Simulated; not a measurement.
Ti$_{5}$H: geometry relaxation (part 1 of 3)

- system: Ti$_{5}$H (slab, 6 atoms in the cell)
- method: DFT PBE, scalar-relativistic, plane waves, PAW, PAW set soft_1, no spin polarisation

The structure derives from an entry of the Crystallography Open Database. The input holds or restrains some coordinates. Figures and captions count atoms from 1; the log counts them from 0 in places.

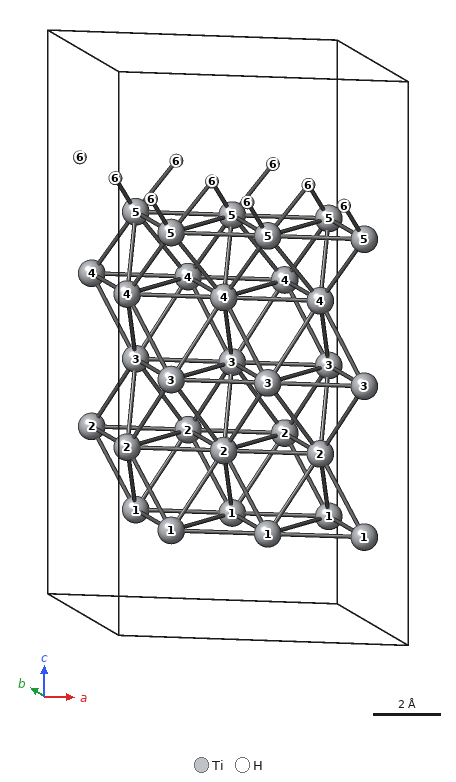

**Figure 1.** The input geometry (ball-and-stick view of the 3 × 2 repeat of the cell, with the vacuum cut short, seen slightly off an axis; atoms are numbered from 1 in the order of the input). An atom can appear more than once, as a periodic image.

### Key numbers

| quantity | value |
| --- | --- |
| outcome | converged under the restraints of the input |
| electrons treated | 61 |
| free energy | −12513.2100 eV |
| work function, top face | 4.70 eV |
| work function, bottom face | 4.43 eV |
| Fermi energy | 3.995 eV |
| gap on the k-point mesh | none (metallic) |
| final volume | 184.75 Å³ |
| work function (upper face) | 4.70 eV |
| largest force (length of the vector) at the end, held atoms and coordinates included | 0.519 eV/Å |
| hardware | 1 thread of Arm Neoverse V1, 24 GiB of memory available, shared host |
| wall time | 5.1 min |
| peak memory | 0.49 GiB |

### The input
```yaml
crystal:
  lattice:
    - [2.9381632086, 0.0, 0.0]
    - [-1.4690816043, 2.5445239791, 0.0]
    - [0.0, 0.0, 24.711706814]
  atoms:
    - { symbol: Ti, position: [0.6666666667, 0.3333333333, 0.1618666015] }
    - { symbol: Ti, position: [0.3333333333, 0.6666666667, 0.2559609806] }
    - { symbol: Ti, position: [0.6666666667, 0.3333333333, 0.3506708119] }
    - { symbol: Ti, position: [0.3333333333, 0.6666666667, 0.4475655916] }
    - { symbol: Ti, position: [0.6666666667, 0.3333333333, 0.5346335206] }
    - { symbol: H, position: [1.3333333333, 1.0, 0.5839451308] }
basis:
  ecutwfc: 420
kpoints:
  mp_grid: { grid: [9, 9, 1] }
hamiltonian:
  xc: pbe
  pseudopotentials: { kind: paw, paw: { folder: soft_1 } }
scf:
  occupations: { method: gaussian, width: 0.1 }
output:
  forces: true
  eigenvalues: true
relax:
  adjacent_minimum: "off"
  f_tol: 0.025
  max_steps: 30
  constraints: [{ sites: [0, 1, 2, 3] }, { sites: [5], fix: xy }]
efield:
  axis: 3
  dipole_correction: true
  ramp_width: 0.04
```

Command:
```bash
dft run input.yaml --threads 1 --pin off --max-ram 3072MiB --backend cpu --events-out ev --progress --plain --runs-dir out
```

### Log
```
Engine: dft, aarch64-unknown-linux-gnu
Pseudopotentials: kind: paw
Pseudopotential: Ti, paw, valence charge 12, recommended cutoff 420 eV (normal), [file]
Pseudopotential: H, paw, valence charge 1, recommended cutoff 420 eV (normal), [file]
Functional definition: PBE
  parameter kappa = 0.804
  parameter beta = 0.06672455060314922
  exchange = pbe_x(kappa = kappa, mu = beta*pi^2/3)
  correlation = pbe_c(beta = beta)
Crystal: 6 atoms, lattice volume = 184.750 Å³
Basis set: ecut = 420 eV, 3563 PW (Γ), exchange–correlation on 40×40×360 points (8 copies of the dense FFT grid, shifted against one another)
Bands: 37, of which v1, the nominal top of the filled ones, is band 31 counted from 1 (30 counted from 0)
Symmetry: 1 space group operations
Space group: P1 (ITA 1), of the structure as read, at distance tolerance 5.7e-5 Å
k-points: 41 of 81 (time reversal used)
Non-local potential: Ti, projectors of the file, l = 0: 3, l = 1: 2, l = 2: 3, l = 3: 1
Non-local potential: H, projectors of the file, l = 0: 2, l = 1: 1
PAW form: soft (Blöchl's): semilocal exchange-correlation on the pseudo side does not see the compensation charge
PAW one-centre angular grid: Ti, 590 points (default); XC on 64 Gauss nodes
PAW one-centre angular grid: H, 110 points (default); XC on 64 Gauss nodes
Initial density: superposition of atomic densities (neutral atoms: chi_scale 0, normalization atom)
Initial wavefunctions: pseudopotential atomic-orbital guess
Functional: x = pbe(κ = 0.804, μ = 0.2195149727645171), c = pbe(β = 0.06672455060314922)
SCF iter   1: F=—  HF=-12515.643276 eV  |F-HF|=—  |Δ(HF+E_count)|=         —  Δρ=5.80e-2  dr2=6.97e1  ethr=3.10e-3  p=-0.000 e·Å  D=-2.27e-6 V/Å  ΔV_dip=0.00 eV  dr2_dipole=2.39e1  V_vac-E_F(+/−)=8.19/8.19 eV  ⟨swp⟩=9.2  Hψ=7473  notcnv=0
efield: sawtooth ramp at fractional position 0.8529 (placed from the atoms, in the widest stretch of the axis that holds none; the zero of the levels goes with the place), width 0.0400; the density the first Hamiltonian is built on has a dipole p = -0.000 e·Å; the dipole correction subtracts the counter field D = -2.27e-6 V/Å, which shifts the + side's vacuum level by +0.00 eV against the − side's; the planar-averaged density in the ramp window peaks in size at 5.7e-6 e/Å³
preconditioner: auto → LDOS  [metal: Δε(μ)=0.002 eV  Ē_g=2.893 eV  σ=0.100 eV  W_gap=0.01  n_scr=16 (ndim 8)  ℏωp=12.5 eV  f_vac=0.441  D(μ)=6.96/eV (n_scr^D=62)  β→1.0]
SCF iter   2: F=—  HF=-12522.991725 eV  |F-HF|=—  |Δ(HF+E_count)|=    7.35e0  Δρ=1.19e-1  dr2=6.65e2  ethr=3.10e-3  p=-0.311 e·Å  D=-3.04e-1 V/Å  ΔV_dip=7.52 eV  dr2_dipole=4.41e2  V_vac-E_F(+/−)=4.79/-2.74 eV  ⟨swp⟩=13.0  Hψ=11082  notcnv=0  defer=36  recentre
SCF iter   3: F=—  HF=-12513.499208 eV  |F-HF|=—  |Δ(HF+E_count)|=    9.49e0  Δρ=3.78e-2  dr2=4.01e1  ethr=3.10e-3  p=-0.007 e·Å  D=-7.18e-3 V/Å  ΔV_dip=0.18 eV  dr2_dipole=1.70e1  V_vac-E_F(+/−)=7.11/6.99 eV  ⟨swp⟩=10.9  Hψ=8783  notcnv=0  defer=16
SCF iter   4: F=—  HF=-12512.628914 eV  |F-HF|=—  |Δ(HF+E_count)|=   8.70e-1  Δρ=1.03e-2  dr2=1.10e0  ethr=3.10e-3  p=0.207 e·Å  D=2.03e-1 V/Å  ΔV_dip=-5.01 eV  dr2_dipole=1.24e-2  V_vac-E_F(+/−)=5.45/10.43 eV  ⟨swp⟩=5.6  Hψ=3194  notcnv=0  defer=13
SCF iter   5: F=—  HF=-12512.475261 eV  |F-HF|=—  |Δ(HF+E_count)|=   1.54e-1  Δρ=8.95e-3  dr2=1.89e0  ethr=1.80e-3  p=0.100 e·Å  D=9.81e-2 V/Å  ΔV_dip=-2.42 eV  dr2_dipole=5.48e-1  V_vac-E_F(+/−)=5.20/7.62 eV  ⟨swp⟩=2.1  Hψ=2019  notcnv=0  defer=14
SCF iter   6: F=—  HF=-12512.424355 eV  |F-HF|=—  |Δ(HF+E_count)|=   5.09e-2  Δρ=4.45e-3  dr2=1.70e-1  ethr=1.80e-3  p=-0.118 e·Å  D=-1.15e-1 V/Å  ΔV_dip=2.85 eV  dr2_dipole=1.09e-2  V_vac-E_F(+/−)=5.05/2.24 eV  ⟨swp⟩=2.6  Hψ=1928  notcnv=0  defer=16
SCF iter   7: F=—  HF=-12512.438144 eV  |F-HF|=—  |Δ(HF+E_count)|=   1.38e-2  Δρ=2.37e-3  dr2=7.07e-2  ethr=2.79e-4  p=-0.111 e·Å  D=-1.09e-1 V/Å  ΔV_dip=2.68 eV  dr2_dipole=2.29e-2  V_vac-E_F(+/−)=4.75/2.10 eV  ⟨swp⟩=2.7  Hψ=2334  notcnv=0  defer=17
SCF iter   8: F=—  HF=-12512.411199 eV  |F-HF|=—  |Δ(HF+E_count)|=   2.69e-2  Δρ=1.07e-3  dr2=1.17e-2  ethr=1.16e-4  p=-0.013 e·Å  D=-1.28e-2 V/Å  ΔV_dip=0.32 eV  dr2_dipole=6.89e-3  V_vac-E_F(+/−)=4.79/4.48 eV  ⟨swp⟩=2.7  Hψ=1934  notcnv=0  defer=17
SCF iter   9: F=—  HF=-12512.412125 eV  |F-HF|=—  |Δ(HF+E_count)|=   9.26e-4  Δρ=4.99e-4  dr2=8.58e-3  ethr=1.92e-5  p=-0.001 e·Å  D=-1.09e-3 V/Å  ΔV_dip=0.03 eV  dr2_dipole=6.42e-3  V_vac-E_F(+/−)=4.79/4.76 eV  ⟨swp⟩=1.9  Hψ=1858  notcnv=0  defer=15
SCF iter  10: F=—  HF=-12512.411408 eV  |F-HF|=—  |Δ(HF+E_count)|=   7.17e-4  Δρ=2.77e-4  dr2=4.00e-4  ethr=1.41e-5  p=-0.014 e·Å  D=-1.33e-2 V/Å  ΔV_dip=0.33 eV  dr2_dipole=4.46e-5  V_vac-E_F(+/−)=4.79/4.46 eV  ⟨swp⟩=2.0  Hψ=1679  notcnv=0  defer=15
SCF iter  11: F=—  HF=-12512.411426 eV  |F-HF|=—  |Δ(HF+E_count)|=   1.76e-5  Δρ=9.24e-5  dr2=5.32e-5  ethr=6.56e-7  p=-0.014 e·Å  D=-1.38e-2 V/Å  ΔV_dip=0.34 eV  dr2_dipole=2.67e-5  V_vac-E_F(+/−)=4.78/4.44 eV  ⟨swp⟩=2.4  Hψ=1963  notcnv=0  defer=15
SCF iter  12: F=—  HF=-12512.411441 eV  |F-HF|=—  |Δ(HF+E_count)|=   1.53e-5  Δρ=4.29e-5  dr2=1.93e-5  ethr=2.56e-8  p=-0.014 e·Å  D=-1.38e-2 V/Å  ΔV_dip=0.34 eV  dr2_dipole=1.39e-5  V_vac-E_F(+/−)=4.78/4.44 eV  ⟨swp⟩=16.4  Hψ=8954  notcnv=0
SCF iter  13: F=-12512.411444 eV  HF=-12512.411443 eV  |F-HF|=6.62e-7  |Δ(HF+E_count)|=   2.36e-6  Δρ=1.73e-5  dr2=4.12e-7  ethr=2.56e-8  p=-0.014 e·Å  D=-1.40e-2 V/Å  ΔV_dip=0.35 eV  dr2_dipole=9.64e-8  V_vac-E_F(+/−)=4.78/4.44 eV  ⟨swp⟩=4.9  Hψ=5036  notcnv=0
SCF 1 converged in 13 iterations: F = -12512.411444 eV  dr2 = 4.12e-7
  greatest PAW one-centre occupation: 0.999 electrons in one spin orbital (limit 2), on the Ti atom at site 2 (counted from 0), in its partial waves of l = 0
relax step   1: F+E_penalty+E_count = -12512.41144391 eV  Δ(F+E_penalty+E_count) = +0.000e0 eV  max|allowed force component| = 2.491e0 eV/Å  Δτ_max = 0.0000 Å  (13 SCF iters, dr2 threshold 1.56e-5 eV, accepted)
Initial density: handed on by an earlier stage of this run
Initial wavefunctions: those handed on with the density
iter 1 solved again at ethr=7.00e-4 eV; its pass at ethr=3.10e-3 eV (dr2=4.27e-1 eV) is discarded
SCF iter   1: F=—  HF=-12512.870016 eV  |F-HF|=—  |Δ(HF+E_count)|=         —  Δρ=9.24e-3  dr2=4.09e-1  ethr=7.00e-4  p=-0.014 e·Å  D=-1.40e-2 V/Å  ΔV_dip=0.35 eV  dr2_dipole=1.92e-1  V_vac-E_F(+/−)=4.77/4.43 eV  ⟨swp⟩=1.2  Hψ=5768  notcnv=0  defer=6
efield: sawtooth ramp at fractional position 0.8529 (handed on by an earlier solve), width 0.0400; the density the first Hamiltonian is built on has a dipole p = -0.014 e·Å; the dipole correction subtracts the counter field D = -1.40e-2 V/Å, which shifts the + side's vacuum level by +0.35 eV against the − side's; the planar-averaged density in the ramp window peaks in size at 7.7e-6 e/Å³
preconditioner: auto → LDOS  [metal: Δε(μ)=0.008 eV  Ē_g=2.464 eV  σ=0.100 eV  W_gap=0.04  n_scr=16 (ndim 8)  ℏωp=12.5 eV  f_vac=0.455  D(μ)=9.22/eV (n_scr^D=100)  β→1.0]
SCF iter   2: F=—  HF=-12512.862877 eV  |F-HF|=—  |Δ(HF+E_count)|=   7.14e-3  Δρ=5.39e-3  dr2=1.18e-1  ethr=6.71e-4  p=-0.019 e·Å  D=-1.84e-2 V/Å  ΔV_dip=0.46 eV  dr2_dipole=3.15e-2  V_vac-E_F(+/−)=4.89/4.44 eV  ⟨swp⟩=2.6  Hψ=2848  notcnv=0  defer=6
SCF iter   3: F=—  HF=-12512.852283 eV  |F-HF|=—  |Δ(HF+E_count)|=   1.06e-2  Δρ=1.18e-3  dr2=5.03e-3  ethr=1.93e-4  p=-0.016 e·Å  D=-1.59e-2 V/Å  ΔV_dip=0.39 eV  dr2_dipole=4.96e-4  V_vac-E_F(+/−)=4.83/4.43 eV  ⟨swp⟩=2.0  Hψ=2796  notcnv=0  defer=6
SCF iter   4: F=—  HF=-12512.851900 eV  |F-HF|=—  |Δ(HF+E_count)|=   3.83e-4  Δρ=2.96e-4  dr2=4.78e-4  ethr=8.25e-6  p=-0.017 e·Å  D=-1.67e-2 V/Å  ΔV_dip=0.41 eV  dr2_dipole=8.01e-5  V_vac-E_F(+/−)=4.85/4.44 eV  ⟨swp⟩=2.7  Hψ=2117  notcnv=0  defer=9
SCF iter   5: F=-12512.851848 eV  HF=-12512.851895 eV  |F-HF|=4.72e-5  |Δ(HF+E_count)|=   4.45e-6  Δρ=8.54e-5  dr2=4.13e-5  ethr=1.64e-7  p=-0.017 e·Å  D=-1.65e-2 V/Å  ΔV_dip=0.41 eV  dr2_dipole=1.60e-5  V_vac-E_F(+/−)=4.84/4.44 eV  ⟨swp⟩=8.4  Hψ=6571  notcnv=0
SCF 2 converged in 5 iterations: F = -12512.851848 eV  dr2 = 4.13e-5
relax step   2: F+E_penalty+E_count = -12512.85184812 eV  Δ(F+E_penalty+E_count) = -4.404e-1 eV  max|allowed force component| = 1.158e0 eV/Å  Δτ_max = 0.1947 Å  (5 SCF iters, dr2 threshold 1.00e-4 eV, accepted)
iter 1 solved again at ethr=1.81e-4 eV; its pass at ethr=3.10e-3 eV (dr2=1.11e-1 eV) is discarded
SCF iter   1: F=—  HF=-12513.022432 eV  |F-HF|=—  |Δ(HF+E_count)|=         —  Δρ=6.96e-3  dr2=1.09e-1  ethr=1.81e-4  p=-0.017 e·Å  D=-1.65e-2 V/Å  ΔV_dip=0.41 eV  dr2_dipole=1.92e-3  V_vac-E_F(+/−)=4.84/4.43 eV  ⟨swp⟩=1.9  Hψ=6031  notcnv=0  defer=4
efield: sawtooth ramp at fractional position 0.8529 (handed on by an earlier solve), width 0.0400; the density the first Hamiltonian is built on has a dipole p = -0.017 e·Å; the dipole correction subtracts the counter field D = -1.65e-2 V/Å, which shifts the + side's vacuum level by +0.41 eV against the − side's; the planar-averaged density in the ramp window peaks in size at 7.6e-6 e/Å³
preconditioner: auto → LDOS  [metal: Δε(μ)=0.001 eV  Ē_g=2.469 eV  σ=0.100 eV  W_gap=0.00  n_scr=16 (ndim 8)  ℏωp=12.5 eV  f_vac=0.454  D(μ)=10.24/eV (n_scr^D=114)  β→1.0]
SCF iter   2: F=—  HF=-12513.017399 eV  |F-HF|=—  |Δ(HF+E_count)|=   5.03e-3  Δρ=4.26e-3  dr2=6.95e-2  ethr=1.79e-4  p=-0.013 e·Å  D=-1.27e-2 V/Å  ΔV_dip=0.31 eV  dr2_dipole=2.19e-2  V_vac-E_F(+/−)=4.75/4.44 eV  ⟨swp⟩=2.0  Hψ=2956  notcnv=0  defer=4
SCF iter   3: F=—  HF=-12513.007447 eV  |F-HF|=—  |Δ(HF+E_count)|=   9.95e-3  Δρ=6.27e-4  dr2=3.41e-3  ethr=1.14e-4  p=-0.012 e·Å  D=-1.21e-2 V/Å  ΔV_dip=0.30 eV  dr2_dipole=1.98e-3  V_vac-E_F(+/−)=4.73/4.43 eV  ⟨swp⟩=2.0  Hψ=2757  notcnv=0  defer=8
SCF iter   4: F=—  HF=-12513.007606 eV  |F-HF|=—  |Δ(HF+E_count)|=   1.59e-4  Δρ=4.16e-4  dr2=6.34e-4  ethr=5.59e-6  p=-0.012 e·Å  D=-1.16e-2 V/Å  ΔV_dip=0.29 eV  dr2_dipole=3.32e-5  V_vac-E_F(+/−)=4.72/4.43 eV  ⟨swp⟩=2.1  Hψ=2350  notcnv=0  defer=10
SCF iter   5: F=—  HF=-12513.007482 eV  |F-HF|=—  |Δ(HF+E_count)|=   1.24e-4  Δρ=9.75e-5  dr2=5.64e-5  ethr=1.04e-6  p=-0.012 e·Å  D=-1.15e-2 V/Å  ΔV_dip=0.28 eV  dr2_dipole=2.69e-5  V_vac-E_F(+/−)=4.71/4.43 eV  ⟨swp⟩=2.0  Hψ=2555  notcnv=0  defer=10
SCF iter   6: F=-12513.007478 eV  HF=-12513.007478 eV  |F-HF|=4.69e-7  |Δ(HF+E_count)|=   4.05e-6  Δρ=1.59e-5  dr2=4.09e-7  ethr=9.25e-8  p=-0.012 e·Å  D=-1.15e-2 V/Å  ΔV_dip=0.28 eV  dr2_dipole=1.55e-8  V_vac-E_F(+/−)=4.71/4.43 eV  ⟨swp⟩=10.4  Hψ=6217  notcnv=0
SCF 3 converged in 6 iterations: F = -12513.007478 eV  dr2 = 4.09e-7
relax step   3: F+E_penalty+E_count = -12513.00747816 eV  Δ(F+E_penalty+E_count) = -1.556e-1 eV  max|allowed force component| = 3.505e-1 eV/Å  Δτ_max = 0.1978 Å  (6 SCF iters, dr2 threshold 8.39e-5 eV, accepted)
```
